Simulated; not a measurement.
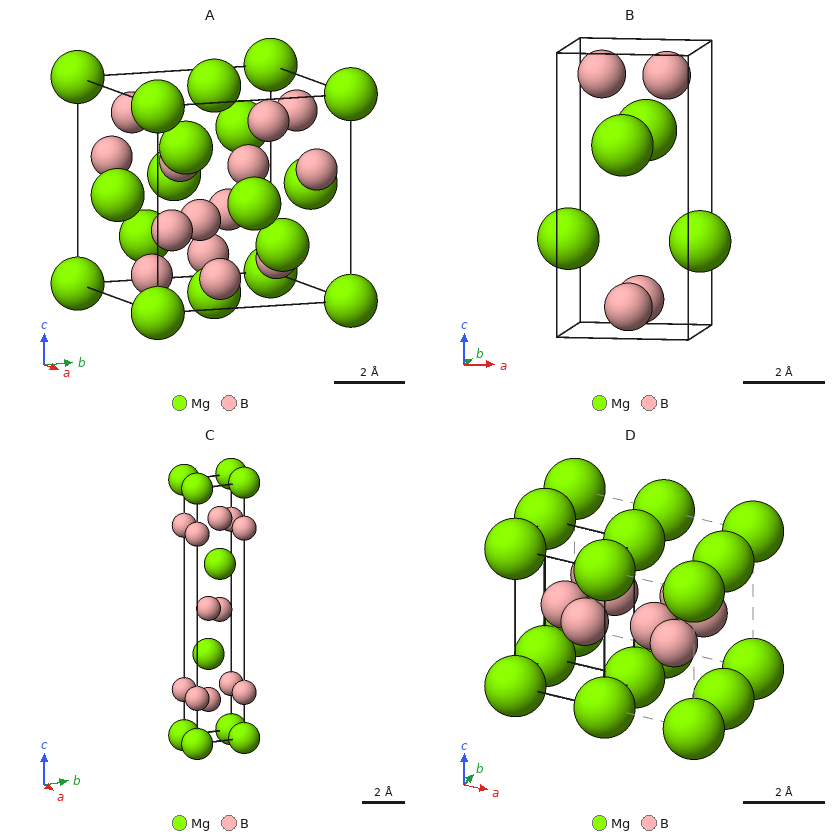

Four structures of MgB2, each relaxed to rest (conventional cells in solid outline, small ones repeated, each panel with its own scale). Method: DFT PBE, scalar-relativistic, plane waves, PAW, without spin polarisation.

Question: Name the structure in each panel.

Answer: A: cubic Laves phase (C15, MgCu₂ type), Fd-3m; B: 6 atoms a cell on a primitive tetragonal lattice, P-4m2; C: 9 atoms a cell on a rhombohedral (trigonal R) lattice, R-3m; D: AlB₂ type, P6/mmm.

Question: Rank them by energy, lowest first.

Answer: D, then C (+427 meV/atom), B (+435 meV/atom) and A (+891 meV/atom), energies at zero smearing.

Question: Collect the results in a table.

Answer:
| panel | structure | E − E(lowest) (meV/atom) | volume (Å³/atom) | gap (eV) |
| --- | --- | --- | --- | --- |
| D | P6/mmm | 0 | 9.6 | metal |
| C | R-3m | 427 | 11.1 | metal |
| B | P-4m2 | 435 | 12.9 | metal |
| A | Fd-3m | 891 | 8.9 | metal |

Some of these may be structure types tried for this composition rather than known phases, and the most stable form need not be among them. Gaps are taken on the k-mesh, the band path or extra points of each run.

Time and hardware: 4 timed runs behind this (PBE cell relaxation; inputs of 3 to 6 atoms) needed 13 to 98 s of wall time each, on one thread of various Arm Neoverse and Intel Xeon processors. The hosts were shared, and the program was a development build.
